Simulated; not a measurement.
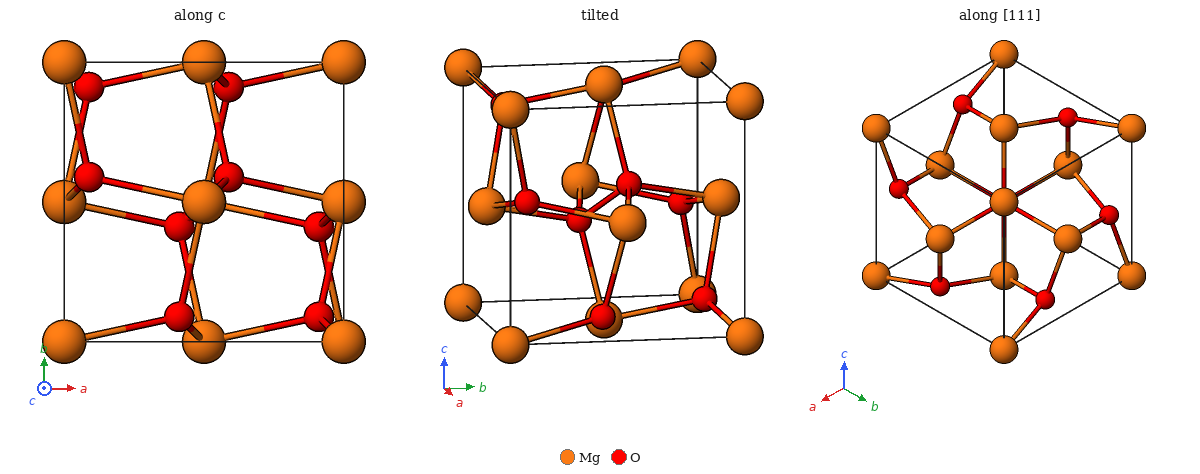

The image is a ball-and-stick drawing of a crystal, viewed along the c axis, slightly off an axis and along [111]. Thin lines show the conventional unit cell, with boundary atoms drawn in all their periodic places.

Size of the cell: a = 4.83 Å, b = 4.83 Å, c = 4.83 Å, α = 90.00°, β = 90.00°, γ = 90.00°.

**Count the atoms and give the formula.**

MgO2. The cell holds 4 Mg, 8 O, counting shared atoms by their share.

**Name the space group.**

Pa-3 (No. 205), with Mg on 4a and O on 8c.

**What is the name of this structure type?**

Pyrite.

Starting structure: a structure listed in the Materials Project. A relaxation with DFT, r2SCAN, plane waves, PAW gave the geometry drawn.

Run time: the r2SCAN relaxation behind this (12 atoms in its input) needed 63 s on 4 threads of Intel Xeon at 2.5 GHz (Skylake/Cascade Lake), with a peak memory of 0.73 GiB. The host was shared with other jobs. The program was a development build.
